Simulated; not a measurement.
The cell of VO₂ in space group P4_2/mnm. Origin of the cell: coordinates from a relaxation at fixed volume with DFT PBE, scalar-relativistic, plane waves, PAW.

```
CELL_PARAMETERS angstrom
4.53366 0.00000 0.00000
0.00000 4.53366 0.00000
0.00000 0.00000 2.81410
ATOMIC_POSITIONS crystal
V 0.00000 0.00000 0.50000
V 0.50000 0.50000 0.00000
O 0.29872 0.29872 0.50000
O 0.70128 0.70128 0.50000
O 0.20128 0.79872 0.00000
O 0.79872 0.20128 0.00000
```

Bond valence s = exp((R0 − d)/b), R0 fitted to published crystal structures with b = 0.37 Å, summed over all anions within 5 Å; R0 in Å: V4+–O 1.773.

Calculate the bond-valence sums (anions within 5 Å).

Answer.
```csv
site,"x, y, z",formal valence,bond-valence sum,difference
V1,"0.000, 0.000, 0.500",+4,4.25,0.25
O1,"0.299, 0.299, 0.500",−2,2.13,0.13
```

The global instability index (root mean square of the differences over all atoms) is 0.18 v.u.: moderate strain, common in real structures. Cells relaxed with PBE tend to have slightly long bonds, which would lower such sums; a cell held at other lengths needn't follow.

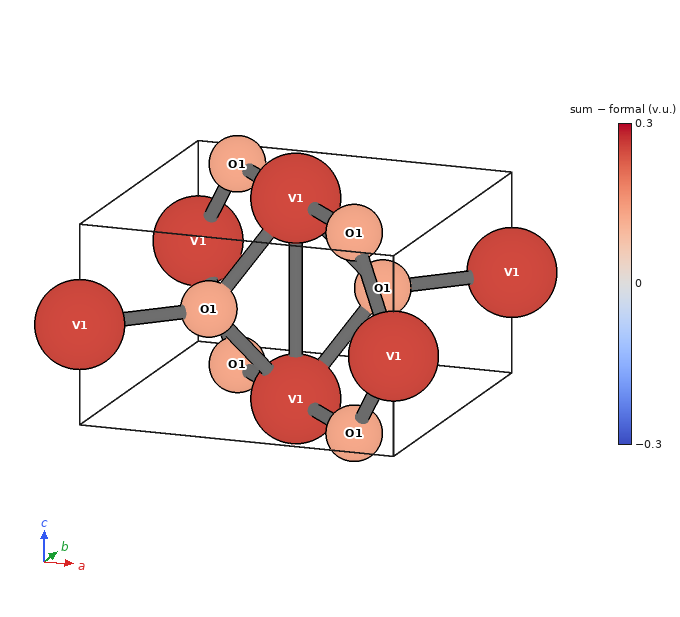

Atoms coloured by sum less the size of the formal valence, view slightly off an axis.

Time and hardware: the PBE fixed-volume relaxation behind this (6 atoms in its input) took 2.8 min of wall time on one thread of Arm Neoverse V1. The command was `dft run input.yaml --threads 1 --pin off --max-ram 2560MiB --backend cpu --events-out ev --progress --plain --runs-dir out`. The host was shared, and the program was a development build.
